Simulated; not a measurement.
# A point defect in Si: what the electrons do

Supercell: a = 7.59 Å, b = 7.59 Å, c = 12.71 Å, α = 90.00°, β = 90.00°, γ = 120.00°.

Computed with DFT PBE, scalar-relativistic, plane waves, PAW.

Core electrons are frozen (PAW), so the maps are meaningful between the atoms, not at the nuclei.

Part 1: The defect

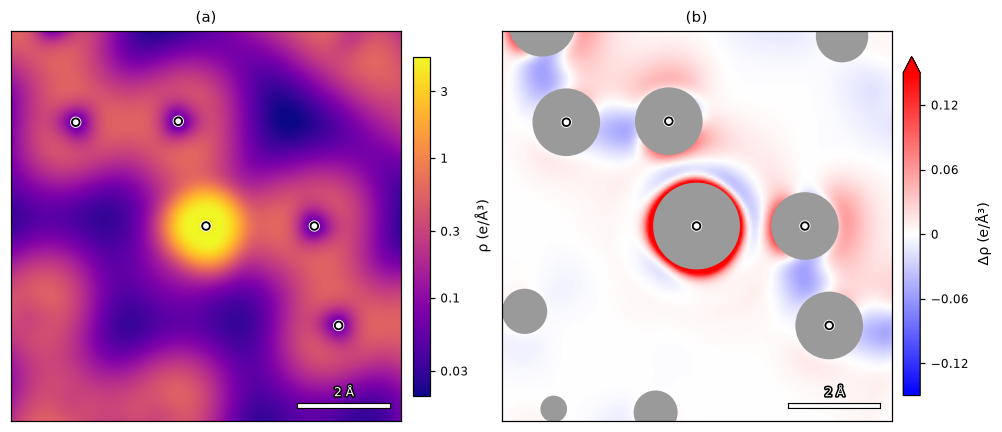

A point defect in Si, in a 32-site supercell (relaxed): (a) valence pseudo-density and (b) its difference from the perfect crystal, on a plane through the defect site (centre) and two of its neighbours; periodic copies of the defect may show near the edges. Circles mark nuclei; grey discs cover the cores in (b).

Host space group P6_3/mmc; k mesh 3×3×1, Gaussian smearing of 0.05 eV; spin-polarised. Periodic copies of the defect are only 7.6 Å apart, so its states may overlap. The defect started at one place with small seeded moments; other sites and spin states weren't tried.

Q: Which defect is it: Nb on a silicon site, interstitial H or interstitial Li?

A: Nb on a silicon site: the site holds an atom whose density differs from that of its host twins. Counted by group (filled d shells left out), the cell holds 1 valence electron more than the perfect one.

Part 2: Spin

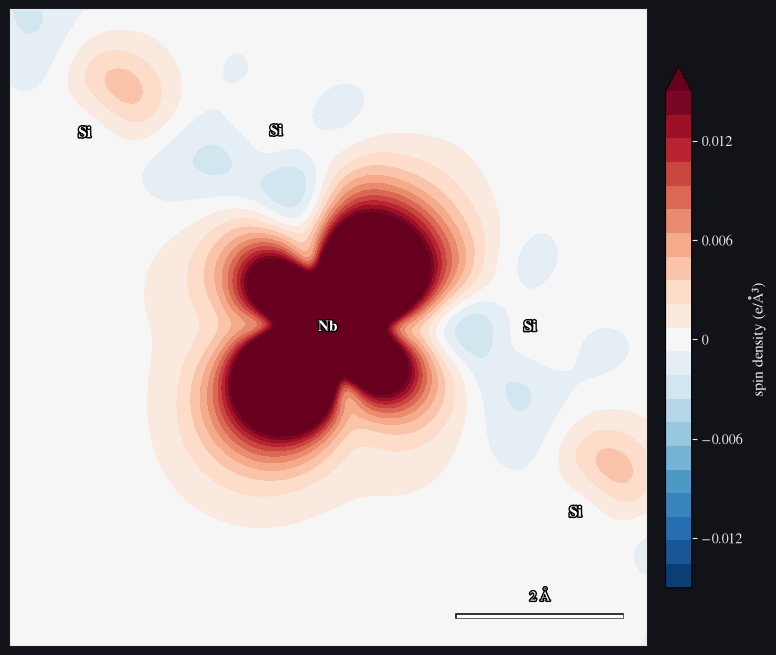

Nb on a silicon site in Si (32-site supercell, relaxed). Spin density (up less down): a map on a plane through the defect site (centre) and two of its neighbours; periodic copies of the defect may show near the edges.

Q: What does the spin density show?

A: The supercell carries 0.6 μB, not a whole number, so levels are partly filled under the smearing.
- The unpaired spin is localised: about 90 % of it stands above the even share that like atoms far from the site hold, and about 85 % lies on the five atoms within 2.5 Å of the site, out of 32. The largest shares are on the Nb atom at the site (70 %).
- Shares are sums over atomic cells sized by the Bader volumes, so neighbours' cells catch the tails of the central atom's orbitals, and their own moments can be near zero or opposite.
- The cell has no gap at its Fermi level, so the moment rests on partly filled levels; PBE's spreading of carriers and the small cell can cause this, and an isolated defect may keep a whole moment.

Part 3: States near the Fermi level

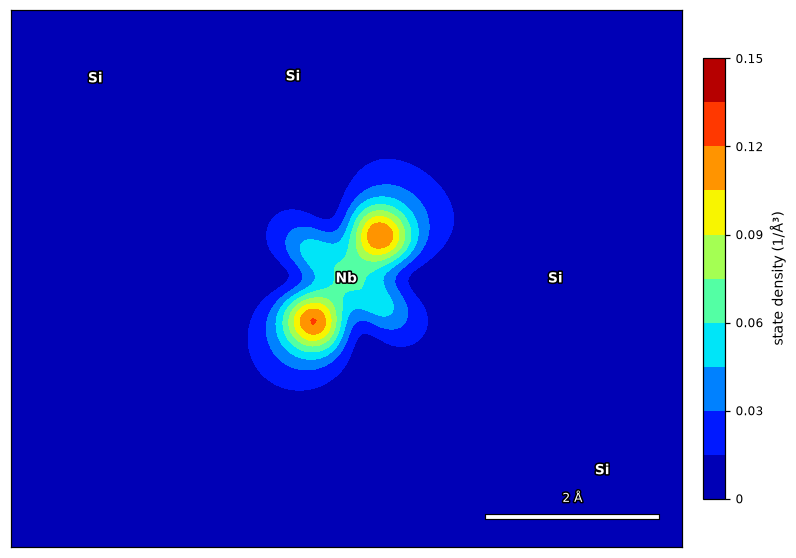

Nb on a silicon site in Si (32-site supercell, relaxed). Density of the Kohn–Sham states between −0.25 and +0.25 eV from the Fermi level, scaled to one electron: a map on a plane through the defect site (centre) and two of its neighbours; periodic copies of the defect may show near the edges.

Q: Describe this state.

A: The summed density of these states is partly localised: about 55 % of it stands above the even share that like atoms far from the site hold, and about 55 % lies on the five atoms within 2.5 Å of the site, out of 32. The largest shares are on the Nb atom at the site (35 %).
- Shares are sums over atomic cells sized by the Bader volumes.
- The cell has no gap at its Fermi level, and in so small a cell a shallow state also piles up near the site, so this doesn't show a bound level.
- Projected on a minimal set of atomic orbitals, a measure other than the cells, its character is Nb 4d (50 %), Si 3p (40 %) and Si 3s (10 %).
- The window holds 2.0 one-electron states a cell.
- The perfect supercell's gap on this k mesh is 0.6 eV (semilocal functionals narrow gaps, and a coarse mesh can miss the band edges).

Part 4: Changing the charge

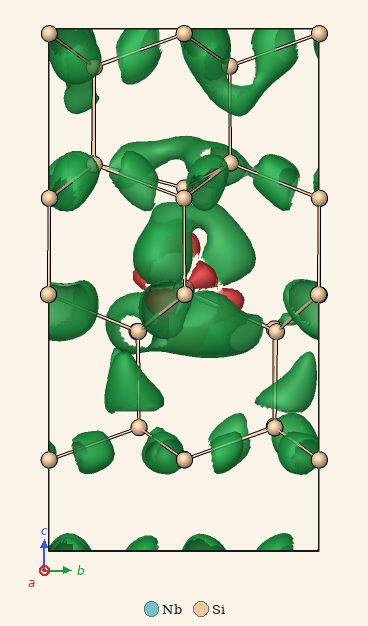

Nb on a silicon site in Si (32-site supercell, charge +1 at the neutral defect's positions). Change of density from the neutral defect, for each electron removed, positive where density is lost: green surfaces at +0.003 and red ones at −0.003 1/Å³, in the supercell (defect at the centre) seen along the a axis (the regions close to the nuclei are left out). Cores are masked to 1.0 Å (Nb) and 0.8 Å (Si).

Host space group P6_3/mmc; k mesh 3×3×1, Gaussian smearing of 0.05 eV; spin-polarised; the charge is compensated by a uniform background, with no correction for the cell's size. Periodic copies of the defect are only 7.6 Å apart, so its states may overlap. The defect started at one place with small seeded moments; other sites and spin states weren't tried.

Q: Where does the charge come from or go?

A: The map is the change of the whole density, so it holds the host's screening as well as the carrier: about 10 % of it stands above the even share that like atoms far from the site hold, and about 20 % lies on the five atoms within 2.5 Å of the site, out of 32. The largest shares are on the Nb atom at the site (under 10 %). Shares are sums over atomic cells sized by the Bader volumes. The moment goes from 0.6 to 0.0 μB; a value that isn't whole means levels partly filled under the smearing. The neutral cell has no gap at its Fermi level: its highest electrons sit in a partly filled band, so moments needn't be whole; PBE's narrow gaps, its spreading of carriers and the small cell can add to this.

Time and hardware: 5 timed runs behind this (inputs of 32 atoms) took 2.6 s to 2.5 min of wall time each (median 92 s), on 4 threads of Arm Neoverse V2. Launch command: `dft run input.yaml --threads 4 --pin off --max-ram 10240MiB --backend cpu --events-out ev --progress --plain --runs-dir out`. The machines were shared, so the times are rough. The program was a development build.
